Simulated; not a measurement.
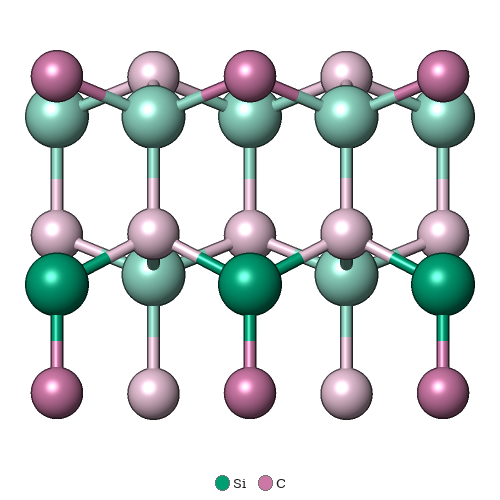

The system is Cu on a SiC(100) slab cut from the P6_3mc phase, its upper half relaxed before the scan (16 atoms of substrate and one adsorbate in a 2 × 1 cell); the picture shows it without the atoms that are moved over the map. Cu is moved over the surface cell at a fixed height above a rigid substrate; the origin of the map has the adsorbate above C15; the height is held at 2.20 Å. Places are given modulo a cell vector. The map is drawn in real space over the plane of the surface. The grid has 6 × 6 points; 24 points were computed and 12 follow by symmetry. Places are given in fractions of the 1 × 1 surface cell. Energies: eV, counted from the lowest grid point. The magnetic moment jumps between some neighbouring points. At a fixed height the lowest place need not be the adsorption site. Method: DFT PBE+D3(BJ), scalar-relativistic, plane waves, PAW. Settings: cutoff 420 eV, k-mesh 5×5×1, gaussian smearing 0.05 eV, spin-polarised.

Range: position of Cu17 along the first surface vector from 0.000 to 0.833; position of Cu17 along the second surface vector from 0.000 to 0.833.

What will the energy surface look like?

The lowest grid point is at a bridge site between C and Si, (0/6, 1/6) of the cell vectors. The highest grid point, a fourfold hollow (C–C–Si–Si), (3/6, 4/6) of the cell vectors, lies 0.587 eV above the lowest. At the lowest point the adsorbate has 1 C at 2.35 Å as nearest neighbours, at the highest 1 Si at 3.10 Å and 1 C at 3.03 Å.

```tsv
second ↓, first →	0/6	1/6	2/6	3/6	4/6	5/6
5/6	0.149	0.235	0.413	0.502	0.413	0.235
4/6	0.235	0.324	0.502	0.587	0.502	0.324
3/6	0.275	0.343	0.476	0.533	0.476	0.343
2/6	0.157	0.214	0.344	0.416	0.344	0.214
1/6	0.000	0.087	0.276	0.372	0.276	0.087
0/6	0.045	0.137	0.318	0.383	0.318	0.137
```

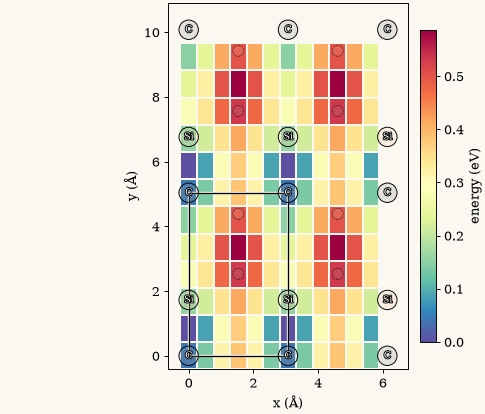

In the figure: one coloured cell a grid point, labelled circles for the atoms of the top layer and small ones for the second layer, the outline of one cell of the 2 × 2 shown.

Each point was launched as `dft run input.yaml --threads 4 --pin off --max-ram 12288MiB --backend cpu --events-out ev --progress --plain --runs-dir out`. The whole map (24 points run) took 31 min on 4 threads of Arm Neoverse V1, with other jobs on the host.

PAW datasets: the set soft_1.
